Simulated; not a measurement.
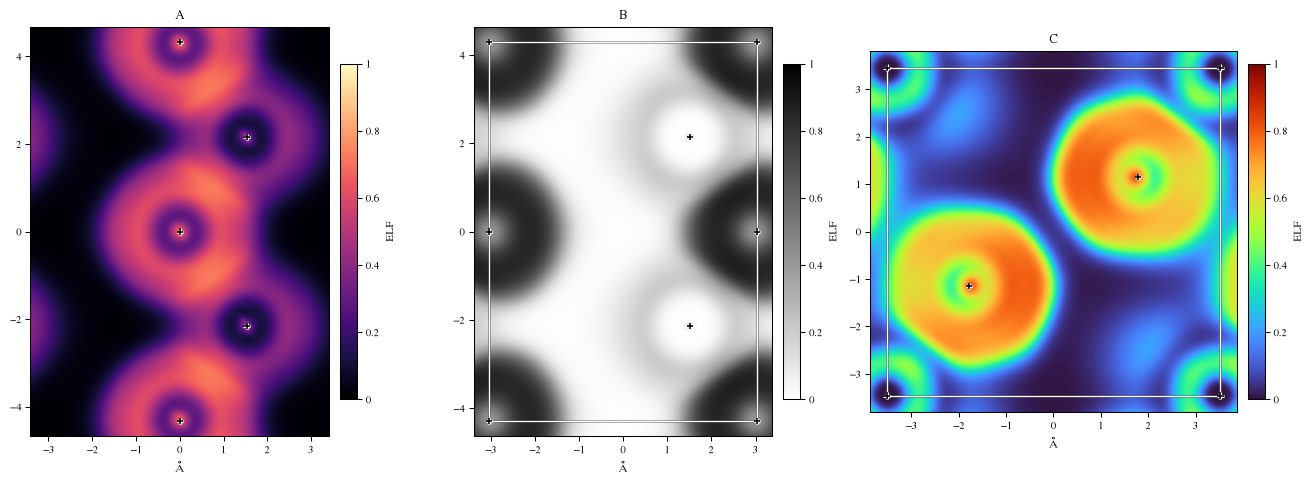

The electron localisation function of 3 systems, each on a plane through atoms (crosses mark nuclei in the plane).

The calculation used Kohn-Sham DFT of a periodic cell, PBEsol, all-electron PAW datasets made for the crystal.

System 1: HfTe2, the (110) plane of the conventional cell. Space group P-3m1; a cell that goes back to a database of computed crystals (as listed there, or changed since), not necessarily the ambient phase.

```xyz
3
Lattice="3.9924 0.0000 0.0000 -1.9962 3.4575 0.0000 0.0000 0.0000 7.0324" Properties=species:S:1:pos:R:3 pbc="T T T"
Hf    0.0000    0.0000    0.0000
Te    1.9962    1.1525    5.2933
Te    0.0000    2.3050    1.7391
```

System 2: GaSb, the (011) plane of the conventional cell. Space group F-43m.

```
CELL_PARAMETERS angstrom
6.11800 0.00000 0.00000
0.00000 0.00000 -6.11800
0.00000 6.11800 0.00000
ATOMIC_POSITIONS crystal
Sb 0.75000 0.75000 0.25000
Sb 0.25000 0.75000 0.75000
Sb 0.25000 0.25000 0.25000
Sb 0.75000 0.25000 0.75000
Ga 0.50000 0.50000 0.00000
Ga 0.00000 0.50000 0.50000
Ga 0.00000 0.00000 0.00000
Ga 0.50000 0.00000 0.50000
```

System 3: CuI, the (101) plane of the conventional cell. Space group F-43m; computed pressure about −3 GPa in this cell.

```yaml
crystal:
  lattice:
    - [6.06300, 0.00000, 0.00000]
    - [0.00000, 0.00000, -6.06300]
    - [0.00000, 6.06300, 0.00000]
  atoms:
    - { symbol: I, position: [0.50000, 0.50000, 0.00000] }
    - { symbol: I, position: [0.00000, 0.50000, 0.50000] }
    - { symbol: I, position: [0.00000, 0.00000, 0.00000] }
    - { symbol: I, position: [0.50000, 0.00000, 0.50000] }
    - { symbol: Cu, position: [0.75000, 0.75000, 0.25000] }
    - { symbol: Cu, position: [0.25000, 0.75000, 0.75000] }
    - { symbol: Cu, position: [0.25000, 0.25000, 0.25000] }
    - { symbol: Cu, position: [0.75000, 0.25000, 0.75000] }
```

Match each panel to its system.

Panel A is system 2, GaSb: the plane holds Sb and Ga. Ga–Sb (2.65 Å): the ELF peaks at about 0.70 between the atoms. Panel B is system 3, CuI: the plane holds I and Cu. Cu–I (2.63 Å): the ELF is about 0.60 at the midpoint. Panel C is system 1, HfTe2: the plane holds Hf and Te. Hf–Te (2.89 Å): the ELF is about 0.55 at the midpoint.

Cost: 3 timed runs behind this (PBEsol band structure; inputs of 2 to 3 atoms) needed 22 to 82 s of wall time each, on 1 to 2 threads of Arm Neoverse V1 or Intel Xeon at 2.5 GHz (Skylake/Cascade Lake). Launch command of the longest: `dft run input.yaml --threads 2 --pin off --max-ram 8192MiB --backend cpu --events-out ev --progress --plain --runs-dir out`. The hosts were shared, so the times are rough. The program was a development build.
